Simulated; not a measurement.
Input

```
crystal:
  lattice:
    - [0.0, 5.536715, 5.536715]
    - [5.536715, 0.0, 5.536715]
    - [5.536715, 5.536715, 0.0]
  atoms:
    - { symbol: As, position: [0.39721, 0.39721, 0.39721] }
    - { symbol: As, position: [0.44163, 0.85279, 0.85279] }
    - { symbol: As, position: [0.39721, 0.39721, 0.80837] }
    - { symbol: As, position: [0.85279, 0.44163, 0.85279] }
    - { symbol: As, position: [0.80837, 0.39721, 0.39721] }
    - { symbol: As, position: [0.85279, 0.85279, 0.85279] }
    - { symbol: As, position: [0.39721, 0.80837, 0.39721] }
    - { symbol: As, position: [0.85279, 0.85279, 0.44163] }
    - { symbol: O, position: [0.9226, 0.5774, 0.5774] }
    - { symbol: O, position: [0.3274, 0.6726, 0.3274] }
    - { symbol: O, position: [0.5774, 0.9226, 0.9226] }
    - { symbol: O, position: [0.6726, 0.3274, 0.6726] }
    - { symbol: O, position: [0.5774, 0.9226, 0.5774] }
    - { symbol: O, position: [0.3274, 0.3274, 0.6726] }
    - { symbol: O, position: [0.9226, 0.5774, 0.9226] }
    - { symbol: O, position: [0.6726, 0.6726, 0.3274] }
    - { symbol: O, position: [0.3274, 0.6726, 0.6726] }
    - { symbol: O, position: [0.5774, 0.5774, 0.9226] }
    - { symbol: O, position: [0.6726, 0.3274, 0.3274] }
    - { symbol: O, position: [0.9226, 0.9226, 0.5774] }
basis:
  ecutwfc: 500
kpoints:
  mp_grid: { grid: [4, 4, 4] }
hamiltonian:
  xc: r2scan
  dispersion: d3bj
scf:
  occupations: { method: gaussian, width: 0.02 }
output:
  forces: true
  stress: true
  eigenvalues: true
  write_density: true
  write_potential: true
  elf: true
  volumetric_format: npy
relax:
  adjacent_minimum: "off"
  f_tol: 0.005
  max_steps: 80
  cell: { stress_tol: 0.05 }
```

Command:

```sh
dft run input.yaml --threads 8 --pin off --max-ram 22528MiB --backend cpu --events-out ev --progress --plain --runs-dir out
```

The fields are those of the run's last geometry, not of the input's.

Space group Fd-3m.

The calculation used DFT r2SCAN+D3(BJ), scalar-relativistic, plane waves, PAW.

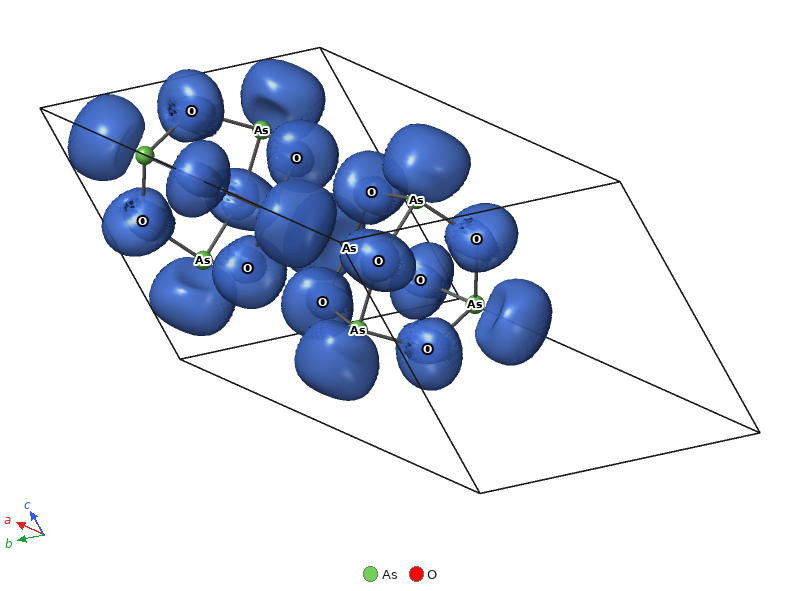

As$_{2}$O$_{3}$. Isosurface of the ELF at 0.75 (blue), seen at an oblique angle. Core shells and regions of very low density are left out. Sticks mark near contacts.

Core electrons are frozen (PAW), and the valence fields are smoothed inside the atomic spheres.

Where are the electrons localised?

Answer. The surface consists of eight lobes on As, pointing away from the bonds (lone pairs) and twelve regions wrapped around O (the valence shell of each), counted in one cell of 20 atoms. Regions shared between cells count once. Profiles from the grid: As–O (1.80 Å): the ELF peaks at about 0.80 in the valence shell of O, 0.6 Å from its nucleus, and is about 0.60 at the midpoint.

Metal or insulator at this level of theory?

Answer. It is gapped, with a Kohn–Sham gap of 4.6 eV on the k-point mesh (the band edges may lie off the mesh, which would make the gap smaller).

Run time: the r2SCAN+D3(BJ) cell relaxation behind this (20 atoms in its input) took 20 s on 8 threads of Intel Xeon Platinum 8488C (Sapphire Rapids), with a peak memory of 2.6 GiB. The host was shared, and the program was a development build.
